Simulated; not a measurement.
ZrN: several calculations on one system

## 1. Vibrations

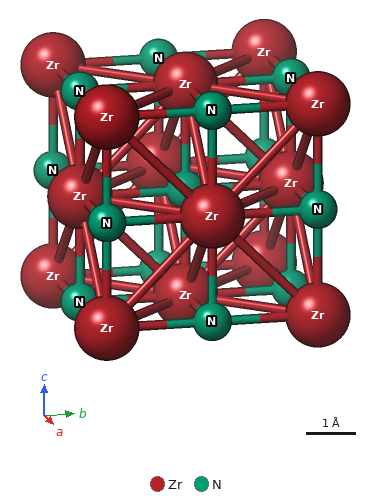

Phonons of a crystal of ZrN relaxed at 20 GPa, space group Fm-3m (No. 225), at the zone centre. A ball-and-stick model of the conventional cell (4 times the calculation's cell), seen slightly off an axis. Lengths and directions refer to the drawn axes.

All numbers below come from DFT PBE, scalar-relativistic, plane waves, PAW.

Input file:
```yaml
crystal:
  lattice:
    - [0.0, 2.2453773431, 2.2453773431]
    - [2.2453773431, 0.0, 2.2453773431]
    - [2.2453773431, 2.2453773431, 0.0]
  atoms:
    - { symbol: Zr, position: [0.0, 0.0, 0.0] }
    - { symbol: "N", position: [0.5, 0.5, 0.5] }
basis:
  ecutwfc: 420
kpoints:
  mp_grid: { grid: [16, 16, 16] }
hamiltonian:
  xc: pbe
scf:
  occupations: { method: fermi_dirac, width: 0.15 }
output:
  eigenvalues: true
phonons:
  method: dfpt
  eigenvectors: true
```

Run as
```bash
dft run input.yaml --threads 1 --pin off --max-ram 3072MiB --backend cpu --events-out ev --progress --plain --runs-dir out
```

The frequencies depend somewhat on the k-mesh and the smearing.

### Give the spectrum at this point.

The calculation's cell holds 2 atoms, so there are 3 optical modes, in 1 level. The optical modes span T₁u. No level is unstable.

```json
{"level": "1", "symmetry": "T₁u", "frequency (cm⁻¹)": "542", "activity": "infrared-active"}
```

The crystal is a metal, so free carriers screen the infrared response.

The modes drawn as arrows (one member of each degenerate set):

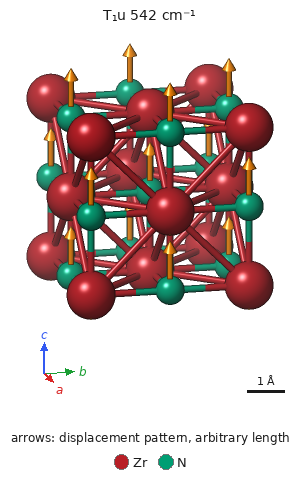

## 2. Vibrations

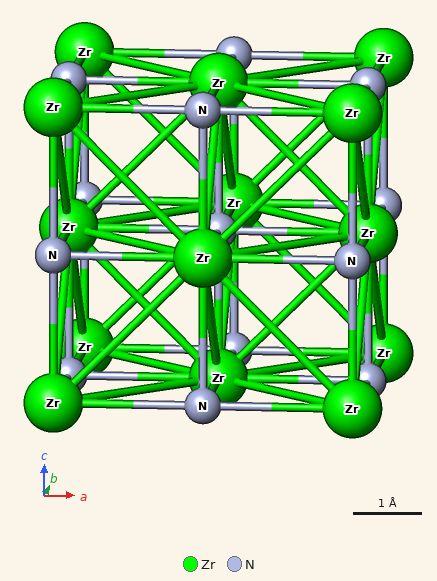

Normal modes of a crystal of ZrN relaxed at 35 GPa, at the zone centre. The picture is a ball-and-stick view of the conventional cell (4 times the calculation's cell), seen from a free direction. Lengths and directions refer to the drawn axes.

Computed with DFT PBE, scalar-relativistic, plane waves, PAW. Settings: plane-wave cutoff 420 eV; k-point mesh 16 × 16 × 16; occupations fermi dirac; smearing width 0.15 eV; target pressure 35 GPa; no spin polarisation.

The frequencies depend somewhat on the k-mesh and the smearing.

List the optical modes.

Answer. The calculation's cell holds 2 atoms, so there are 3 optical modes, in 1 level. The optical modes span T₁u. No level is unstable.

```
level  symmetry  frequency (cm⁻¹)         activity
    1       T₁u               584  infrared-active
```

The crystal is a metal, so free carriers screen the infrared response.

The modes drawn as arrows (one member of each degenerate set):

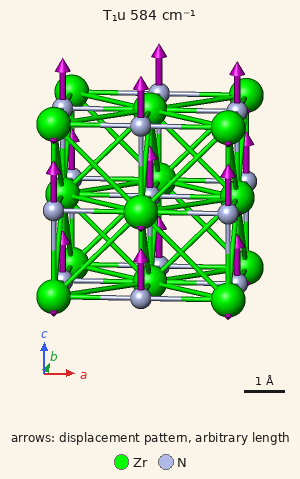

## 3. One mode

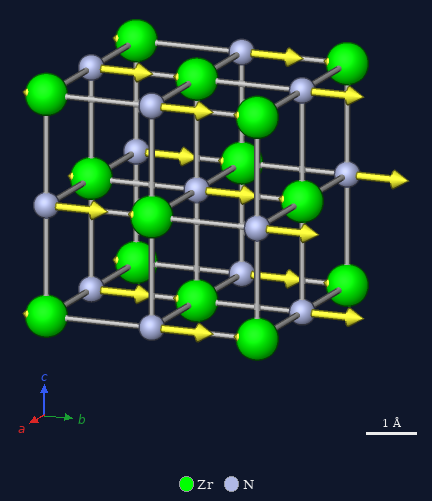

One vibrational mode of solid ZrN at 1.02 times its rest volume at the zone centre. Displacements are drawn as yellow arrows; their common scale and sign are arbitrary. A ball-and-stick model of the conventional cell (4 times the calculation's cell), seen slightly off an axis. Lengths and directions refer to the drawn axes.

Level of theory: DFT PBE, scalar-relativistic, plane waves, PAW. Set-up: plane-wave cutoff 420 eV; k-point mesh 16 × 16 × 16; occupations fermi dirac; smearing width 0.15 eV; no spin polarisation.

The frequencies depend somewhat on the k-mesh and the smearing.

Question: What mode is this, and where does it lie in the spectrum?

Answer: This is the T₁u mode (triply degenerate; one member of the set is drawn) at 455 cm⁻¹, the only optical level, infrared-active by symmetry. The N sublattice moves against the Zr sublattice, along b; it stretches the shortest N–Zr bonds (2.31 Å); the kinetic energy is shared as N 87 %, Zr 13 %. The crystal is a metal, so free carriers screen the infrared response.

## 4. Softest mode

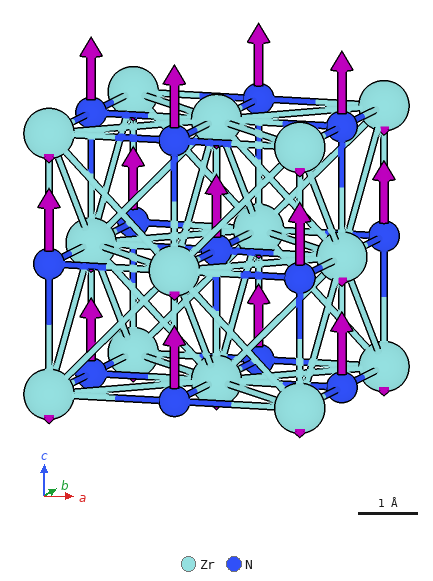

The lowest optical mode of solid ZrN relaxed at 18 GPa, space group Fm-3m (No. 225), at the zone centre. Displacements are drawn as purple arrows; their common scale and sign are arbitrary. Style: ball-and-stick. Shown: the conventional cell (4 times the calculation's cell), slightly off an axis. Lengths and directions refer to the drawn axes.

All numbers below come from DFT PBE, scalar-relativistic, plane waves, PAW. Set-up: plane-wave cutoff 420 eV; k-point mesh 16 × 16 × 16; occupations fermi dirac; smearing width 0.15 eV; target pressure 18 GPa; no spin polarisation.

The frequencies depend somewhat on the k-mesh and the smearing.

Is this crystal at a minimum with respect to the drawn distortion?

Yes: this softest mode has a real frequency, and so have all others here. That speaks for this wave vector alone: the rest of the zone wasn't checked in this run. This is the T₁u mode (triply degenerate; one member of the set is drawn) at 16.1 THz, the only optical level, infrared-active by symmetry. The N sublattice moves against the Zr sublattice, along c; it stretches the shortest N–Zr bonds (2.25 Å); the kinetic energy is shared as N 87 %, Zr 13 %. The crystal is a metal, so free carriers screen the infrared response.

## 5. Softest mode

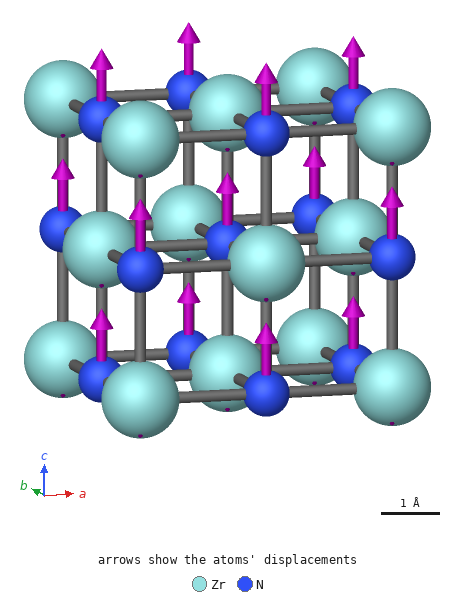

The lowest optical mode of solid ZrN relaxed at 7 GPa, space group Fm-3m (No. 225), at the zone centre. Displacements are drawn as purple arrows; their common scale and sign are arbitrary. The picture is a ball-and-stick view of the conventional cell (4 times the calculation's cell), seen slightly off an axis. Lengths and directions refer to the drawn axes.

Level of theory: DFT PBE, scalar-relativistic, plane waves, PAW. (plane-wave cutoff 420 eV; k-point mesh 16 × 16 × 16; occupations fermi dirac; smearing width 0.15 eV; target pressure 7 GPa; no spin polarisation)

The frequencies depend somewhat on the k-mesh and the smearing.

Q: Is this crystal at a minimum with respect to the drawn distortion?

A: Yes: this softest mode has a real frequency, and so have all others here. That speaks for this wave vector alone: the rest of the zone wasn't checked in this run. This is the T₁u mode (triply degenerate; one member of the set is drawn) at 15.0 THz, the only optical level, infrared-active by symmetry. The N sublattice moves against the Zr sublattice, along c; it stretches the shortest N–Zr bonds (2.28 Å); the kinetic energy is shared as N 87 %, Zr 13 %. The crystal is a metal, so free carriers screen the infrared response.

Cost: 5 timed runs behind this (PBE phonon) needed 26 to 28 s of wall time each (median 27 s), on one thread of Intel Xeon at 2.7 GHz. The hosts were shared, and the program was a development build.
